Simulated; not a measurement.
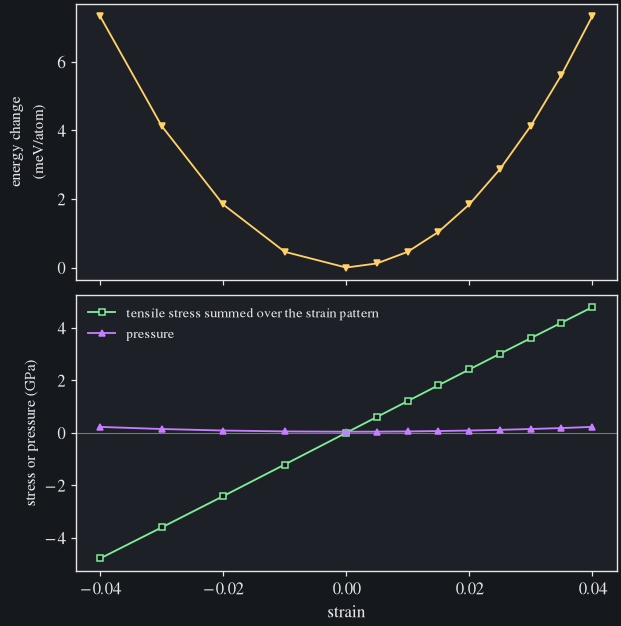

Method: homogeneous strain of a crystal along one Voigt pattern with engineering shear, fractional coordinates fixed, by plane-wave density functional theory with PAW datasets, free energies less that of the undisturbed cell, pressure positive in compression; scalar-relativistic. Level: PBEsol, no spin polarisation.

```json
{"setting": "wave cutoff", "value": "420 eV"}
{"setting": "k mesh", "value": "10×10×10"}
{"setting": "occupations", "value": "Gaussian"}
{"setting": "smearing width", "value": "0.15 eV"}
{"setting": "k shift", "value": "(0, 0, 0) (mesh steps)"}
{"setting": "start", "value": "relaxed"}
{"setting": "strain pattern", "value": "(0, 0, 0, 0, 1, 0) (xx yy zz yz xz xy with engineering shear)"}
```

Starting cell:
```yaml
crystal:
  lattice:
    - [4.40260, 0.00000, 0.00000]
    - [0.00000, 4.40260, 0.00000]
    - [0.00000, 0.00000, 4.40260]
  atoms:
    - { symbol: Ta, position: [0.00000, 0.50000, 0.50000] }
    - { symbol: Ta, position: [0.50000, 0.00000, 0.50000] }
    - { symbol: Ta, position: [0.50000, 0.50000, 0.00000] }
    - { symbol: Ta, position: [0.00000, 0.00000, 0.00000] }
    - { symbol: C, position: [0.50000, 0.00000, 0.00000] }
    - { symbol: C, position: [0.00000, 0.50000, 0.00000] }
    - { symbol: C, position: [0.00000, 0.00000, 0.50000] }
```

Figure. Energy change, tensile stress summed over the strain pattern and pressure against strain for Ta₄C₃, space group Pm-3m (No. 221).

The points at strain −0.03, −0.01, 0.02 and 0.04 follow from computed ones by symmetry.

The energy change is 7.33 meV/atom at strain −0.040 and 7.33 meV/atom at 0.040; the lowest computed point is at strain 0.000 (0.00 meV/atom), in a single well. The tensile stress summed over the strain pattern rises from −4.788 GPa at strain −0.040 to 4.788 GPa at 0.040, and changes sign near 0.000. The pressure goes from 0.225 GPa at strain −0.040 to 0.225 GPa at 0.040, not monotonically, with a low of 0.042 GPa at 0.000. The slope of stress against strain at the start, which at zero pressure is the clamped-ion constant C55, is 121 GPa.

Run times: 9 of the runs behind this (PBEsol single point; inputs of 7 atoms) took 7 to 34 s of wall time each (median 24 s), on 2 threads of Intel Xeon Platinum 8259CL (Skylake/Cascade Lake). Launch command: `dft run input.yaml --threads 2 --pin off --max-ram 5120MiB --backend cpu --events-out ev --progress --plain --runs-dir out`. The hosts were shared with other jobs. The program was a development build.
